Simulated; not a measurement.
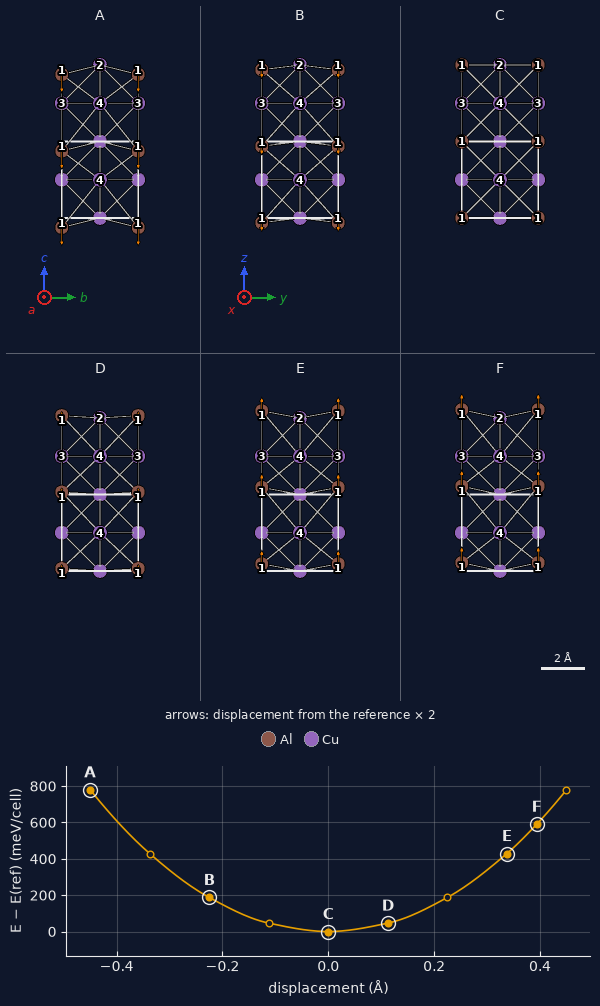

A scan of solid AlCu3 (Pm-3m): Al1 (one in each cell of 4 atoms) is moved along Cartesian [0 0 1], all else fixed. The lettered frames are marked on the plot. Hollow markers are points alike by symmetry, not computed again. A ball-and-stick model of the cell of the calculation, repeated 1 × 1 × 2 with one cell outlined, seen along the a axis. Orange arrows: displacements from the reference.

Method: DFT PBEsol, scalar-relativistic, plane waves, PAW. Settings: plane-wave cutoff 420 eV; k-point mesh 14 × 14 × 14; occupations gaussian; smearing width 0.15 eV; no spin polarisation. Energies (free energies at the smearing named) are counted from the relaxed crystal.

Question: What does the scan show?

Answer: The lowest computed point lies at the displacement 0.00 Å (0 meV/cell). At the ends of the scan the energy is 779 meV/cell (−0.45 Å) and 779 meV/cell (0.45 Å). A fit over the points gives a curvature at zero of about 7.4 eV/Å². The well is symmetric. At the highest point the shortest interatomic distance is 2.27 Å, against 2.57 Å in the reference. The distortion takes the space group from Pm-3m to P4mm.

Cost: 6 of the runs behind this (PBEsol single point; inputs of 4 atoms) took 9.6 to 41 s of wall time each (median 39 s), on one thread of Intel Xeon Platinum 8259CL (Skylake/Cascade Lake). The hosts were shared with other jobs. The program was a development build.
